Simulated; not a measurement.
```yaml
crystal:
  lattice:
    - [-5.47113, 5.47113, -5.47113]
    - [5.47113, -5.47113, -5.47113]
    - [-5.47113, -5.47113, 5.47113]
  atoms:
    - { symbol: Al, position: [0.49279, 0.24222, 0.24240] }
    - { symbol: Al, position: [0.24902, 0.25069, 0.49995] }
    - { symbol: Al, position: [0.00002, 0.25033, 0.75041] }
    - { symbol: Al, position: [0.74957, 0.99987, 0.24949] }
    - { symbol: Al, position: [0.74955, 0.24921, 0.00008] }
    - { symbol: Al, position: [0.49781, 0.00046, 0.49995] }
    - { symbol: Al, position: [0.24938, 0.99957, 0.74928] }
    - { symbol: Al, position: [0.00004, 0.75023, 0.25061] }
    - { symbol: Al, position: [0.99704, 0.99895, 0.99916] }
    - { symbol: Al, position: [0.75020, 0.75707, 0.49995] }
    - { symbol: Al, position: [0.49808, 0.74882, 0.74906] }
    - { symbol: Al, position: [0.24899, 0.49971, 0.25085] }
    - { symbol: Al, position: [0.24941, 0.74907, 0.99982] }
    - { symbol: Al, position: [0.99989, 0.49977, 0.49995] }
    - { symbol: Al, position: [0.75033, 0.49978, 0.75748] }
    - { symbol: Al, position: [0.49782, 0.49974, 0.00073] }
    - { symbol: P, position: [0.49933, 0.99809, 0.24970] }
    - { symbol: P, position: [0.24856, 0.00060, 0.49995] }
    - { symbol: P, position: [0.00091, 0.00129, 0.75126] }
    - { symbol: P, position: [0.74959, 0.74997, 0.24863] }
    - { symbol: P, position: [0.74772, 0.99887, 0.99913] }
    - { symbol: P, position: [0.49842, 0.75119, 0.49996] }
    - { symbol: P, position: [0.24861, 0.74977, 0.75001] }
    - { symbol: P, position: [0.99857, 0.49972, 0.24990] }
    - { symbol: P, position: [0.00099, 0.75113, 0.00162] }
    - { symbol: P, position: [0.73131, 0.49962, 0.49993] }
    - { symbol: P, position: [0.49848, 0.49974, 0.75148] }
    - { symbol: P, position: [0.24695, 0.24820, 0.24841] }
    - { symbol: P, position: [0.24854, 0.49969, 0.00077] }
    - { symbol: P, position: [0.99858, 0.24974, 0.49995] }
    - { symbol: P, position: [0.74958, 0.24835, 0.75020] }
    - { symbol: P, position: [0.49932, 0.24946, 0.99827] }
    - { symbol: H, position: [0.56157, 0.49848, 0.49975] }
```

Spin-polarised.

Level of theory: DFT PBEsol, scalar-relativistic, plane waves, PAW.

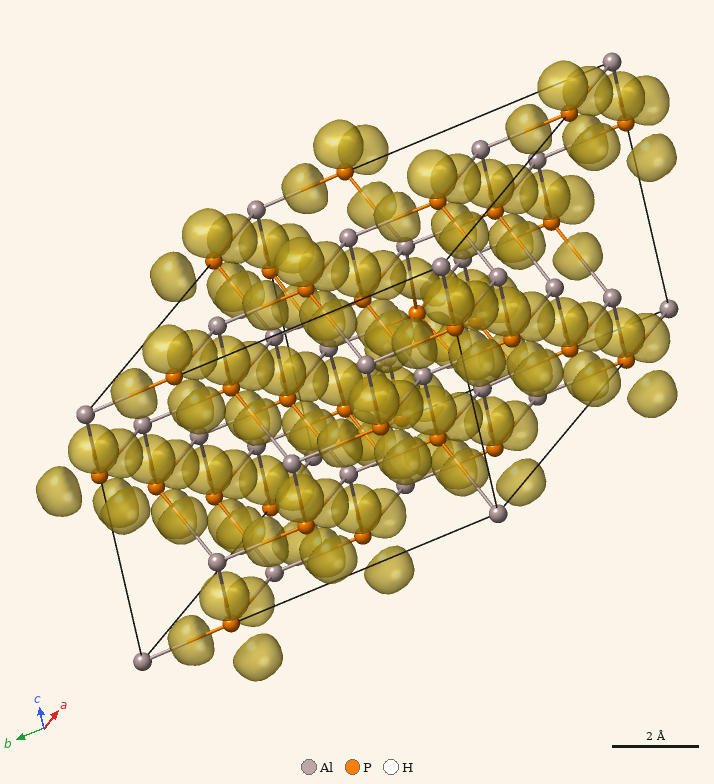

Al16P16H (cell with a defect). Isosurface of the electron localisation function at 0.85 (yellow), seen at an oblique angle. Only the valence region is drawn (cores and ρ < 0.01 e/Å³ removed). Sticks mark near contacts.

In a PAW calculation such maps are meaningful between the atoms, not at the nuclei.

Q: Where are the electrons localised?

A: The ELF exceeds this value in 64 regions between bonded Al–P atoms (shared pairs) and one region around a hydrogen nucleus, counted in one cell of 33 atoms. Any copies at cell faces, edges or corners count once.

Values along some short contacts:
P–H (1.60 Å): the ELF climbs to about 1 towards the hydrogen, as it does in any bond to H. Al–P (2.36 Å): the ELF peaks at about 0.95 between the atoms; a covalent bond.

Q: Does the calculation give a band gap?

A: It is gapped, with a Kohn–Sham gap of 0.29 eV on the k-point mesh, an upper bound to the gap of this method.

Timing: a run of the PBEsol relaxation behind this (33 atoms in its input) took 8 min of wall time on 4 threads of Arm Neoverse N1, with a peak memory of 1.6 GiB. Launch command: `dft run input.yaml --threads 4 --pin off --max-ram 8192MiB --backend cpu --events-out ev --progress --plain --runs-dir out`. The host was shared with other jobs. The program was a development build.
